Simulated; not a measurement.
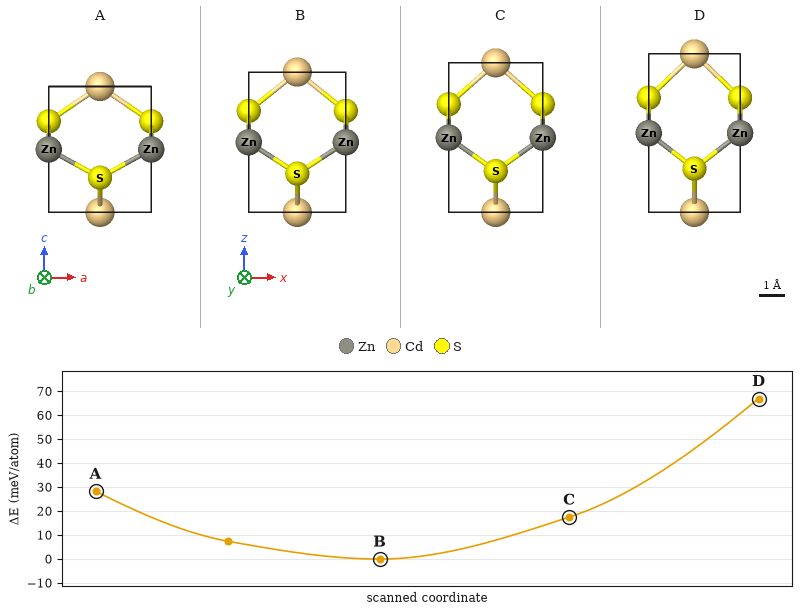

Frames of a one-coordinate scan of crystalline ZnCdS$_{2}$ (P-4m2). x, y and z are the Cartesian axes of the input. The picture is a ball-and-stick view of the cell of the calculation, seen along the b axis.

Computed with DFT PBEsol, scalar-relativistic, plane waves, PAW. Settings: plane-wave cutoff 420 eV; k-point mesh 8 × 8 × 6; occupations gaussian; smearing width 0.05 eV; no spin polarisation. Energies (free energies at the smearing named) are counted from the cell as listed in its source, which wasn't relaxed.

Which coordinate changes from frame to frame?

The ratio of the cell's length along z to its lengths across, counted as 1 for the reference, is changed at fixed volume (a c/a path), with the atoms kept at their fractional coordinates. In the frames the relative ratio is 0.85 (A), 1.00 (B), 1.10 (C), 1.20 (D). The lowest computed point lies at the relative ratio 1.00 (0.0 meV/atom). At the ends of the scan the energy is 28.3 meV/atom (0.85) and 67.0 meV/atom (1.20). The unrelaxed reference is under a pressure of −1.7 GPa. The distortion keeps the space group P-4m2. At the relative ratio 1.20 the cell of the drawing goes a 3.954 → 3.721 Å, b 3.954 → 3.721 Å, c 5.719 → 6.458 Å.

Cost: 5 of the runs behind this (PBEsol single point; inputs of 4 atoms) needed 12 s of wall time each, on one thread (processor not recorded). The program was a development build.
